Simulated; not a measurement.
SnTe

```cif
data_structure
_symmetry_space_group_name_H-M 'P 1'
_symmetry_Int_Tables_number 1
_cell_length_a 6.2845
_cell_length_b 6.2845
_cell_length_c 6.2845
_cell_angle_alpha 90.000
_cell_angle_beta 90.000
_cell_angle_gamma 90.000
_cell_volume 248.21
loop_
_atom_site_label
_atom_site_type_symbol
_atom_site_fract_x
_atom_site_fract_y
_atom_site_fract_z
_atom_site_occupancy
Te1 Te 0.50000 0.00000 0.00000 1
Te2 Te 0.00000 0.50000 0.00000 1
Te3 Te 0.00000 0.00000 0.50000 1
Te4 Te 0.50000 0.50000 0.50000 1
Sn1 Sn 0.00000 0.00000 0.00000 1
Sn2 Sn 0.50000 0.50000 0.00000 1
Sn3 Sn 0.50000 0.00000 0.50000 1
Sn4 Sn 0.00000 0.50000 0.50000 1
```

Space group Fm-3m.

Method: Kohn-Sham DFT of a periodic cell, PBEsol, built-in PAW.

**What can the converged valence pseudo-density and electron localisation function tell about the bonding?**

Sn–Te (3.14 Å): ρ at the midpoint is about 0.23 e/Å³; the ELF peaks at about 0.65 in the valence shell of Te, 1.3 Å from its nucleus, and drops to about 0.35 between the two atoms.

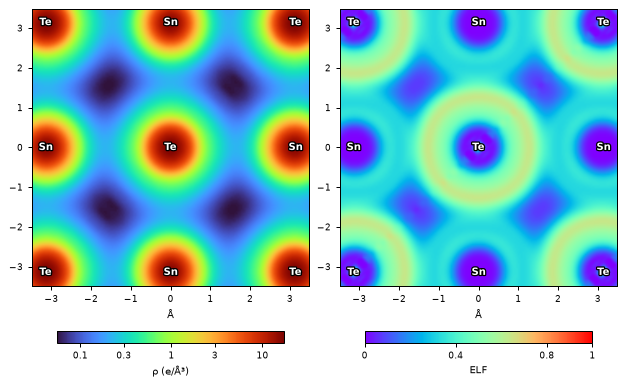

Computed valence pseudo-density and electron localisation function on the (100) plane of the conventional cell, in this order. 

In a PAW calculation such maps are meaningful between the atoms, not at the nuclei.

Cost: the PBEsol cell relaxation behind this (2 atoms in its input) needed 3.6 s on 2 threads of AMD EPYC 7R13 (Zen 3), with a peak memory of 0.4 GiB. Command: `dft run input.yaml --threads 2 --pin off --max-ram 5632MiB --backend cpu --events-out ev --progress --plain --runs-dir out`. The host was shared, and the program was a development build.
